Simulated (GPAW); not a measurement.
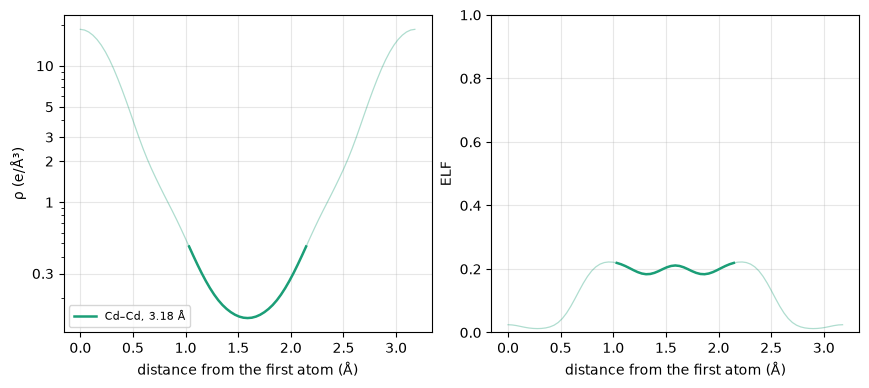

Figure. Cd. Valence charge density (pseudo) and electron localisation function along straight lines between neighbouring atoms. Thin, pale parts lie inside the atomic spheres.

Space group Fm-3m; a cell that goes back to a database of computed crystals (as listed there, or changed since), not necessarily the ambient phase; computed pressure about −2 GPa in this cell.

The calculation used Kohn-Sham DFT of a periodic cell, r2SCAN, GPAW PAW data sets (gpaw-data 1.2.1) (GPAW).

Core electrons are frozen (PAW), and the valence fields are smoothed inside the atomic spheres.

> What can be read from the curves?

Cd–Cd (3.18 Å): ρ is about 0.14 e/Å³ halfway; the ELF is about 0.20 at the midpoint; no shared electron pair shows on this line.

Cost: the GPAW run behind this took 1.7 min of wall time on one thread of Arm Neoverse V1. The host was shared with other jobs, which can slow a run.
